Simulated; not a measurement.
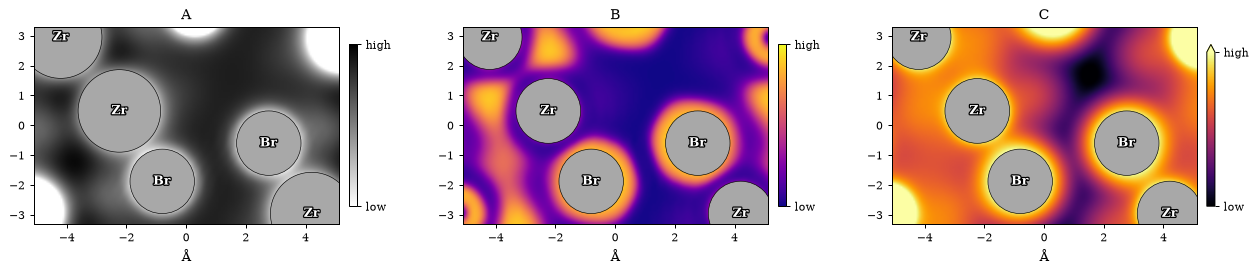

ZrBr: 3 fields on the (11̄0) plane of the conventional cell, with unlabelled colour scales. Grey discs cover the atomic cores.

Space group P-1; changed on purpose from its base cell (equal xy, yz and zx shear strains of -2 %, PAW files); not relaxed (largest force 0.4 eV/Å); computed pressure about −3 GPa in this cell.

Theory: DFT, LDA, PAW with the program's default frozen-core files, scalar-relativistic.

The panels show electron localisation function, electrostatic potential energy of an electron and valence pseudo-density in some order. Assign them.

Answer. Panel A: electrostatic potential energy of an electron (low next to the atoms, rising into the space between them). Panel B: electron localisation function. Panel C: valence pseudo-density. From the grid: Zr–Br (2.76 Å): ρ is about 0.31 e/Å³ halfway; the ELF is about 0.30 at the midpoint. Zr–Zr (3.16 Å): ρ at the midpoint is about 0.18 e/Å³; the ELF is about 0.20 at the midpoint (no shared electron pair shows on this line).

Timing: the run behind this (4 atoms in its input) took 79 s of wall time on one thread of Arm Neoverse V2, with a peak memory of 1 GiB. Command: `dft run input.yaml --threads 1 --pin off --max-ram 4096MiB --backend cpu --events-out ev --progress --plain --runs-dir out`. The host was shared, and the program was a development build.
